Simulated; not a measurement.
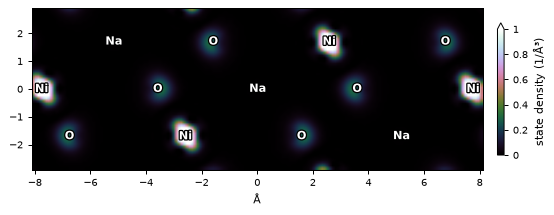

Figure 1: NaNiO2. Density of the Kohn–Sham states from 0.0 to +1.2 eV about the Fermi level (the empty states just over the Fermi level), scaled to one electron a cell: a map on the (110) plane of the conventional cell.

Space group R-3m; the calculation finds a residual pressure of about 6 GPa at this fixed cell; spin-polarised. It comes out metallic at this level (no Hubbard term), which in such compounds can be an artefact. Net moment 1.0 μB in the 4-atom cell of the calculation; other magnetic orders weren't tried. The cell comes from a database of computed structures, not from a measurement.

Method: DFT PBE, scalar-relativistic, plane waves, PAW.

Core electrons are frozen (PAW), so the fields are smoothed inside the atomic spheres.

Input file:

```
crystal:
  lattice:
    - [-1.4725919176, 2.55060402, 0.0]
    - [-2.9451838352, 0.0, 0.0]
    - [-1.4725919176, 0.85020134, 5.1728483878]
  atoms:
    - { symbol: Na, position: [0.5, 0.5, 0.5], spin: 0.01 }
    - { symbol: Ni, position: [0.0, 0.0, 0.0], spin: 0.77 }
    - { symbol: O, position: [0.73103433, 0.73103433, 0.80689701], spin: 0.09 }
    - { symbol: O, position: [0.26896567, 0.26896567, 0.19310299], spin: 0.09 }
magnetization:
  spin_polarized: true
basis:
  ecutwfc: 420
  fft_grid_basis: typed
kpoints:
  mp_grid: { grid: [12, 12, 12] }
hamiltonian:
  xc: pbe
scf:
  occupations: { method: gaussian, width: 0.05 }
  n_extra_bands: 8
output:
  forces: true
  stress: false
  eigenvalues: true
  bader: false
  write_density: false
  volumetric_format: npy
  populations: true
  band_densities:
    - { e_range: [-0.25, 0.25] }
    - { e_range: [-1.2, 0.0] }
    - { e_range: [0.0, 1.2] }
    - { e_range: [-7.07, -4.7] }
    - { e_range: [-4.7, -2.35] }
    - { e_range: [-7.08, 1.56] }
    - { e_range: [-19.72, -17.73] }
  dos:
    e_range: [-30, 8]
    de: 0.02
    method: { smearing: { sigma: 0.03, scheme: gaussian } }
    projected: { site_lists: { Na: [Na], Ni: [Ni], O: [O] } }
checkpoint:
  read: start.run
  write: ck
  compress: false
  write_wavefunctions: false
  write_every: 100000
```

Run with:

```sh
dft run input.yaml --threads 2 --pin off --max-ram 4096MiB --backend cpu --events-out ev --progress --plain --runs-dir out
```

The picture shows the conventional cell (a = 2.95 Å, b = 2.95 Å, c = 15.52 Å, α = 90.00°, β = 90.00°, γ = 120.00°).

**Which atoms and orbitals make up these states?**

Projected on a minimal set of atomic orbitals (Löwdin), they are Ni 3d (55 %) and O 2p (45 %). In space (atomic cells sized by Bader volumes) the density divides as Ni about 60 %, O about 40 % and Na little. It nearly vanishes midway along the shortest Na–O contact. Its net spin polarisation is −15 % (up less down). Little of the density lies between the atoms' surroundings.

Of two timed runs behind this (inputs of 4 atoms), the shorter took 7.1 s of wall time and the longer 24 s, on 2 threads of AMD EPYC 7B13 (Zen 3). The hosts were shared, and the program was a development build.
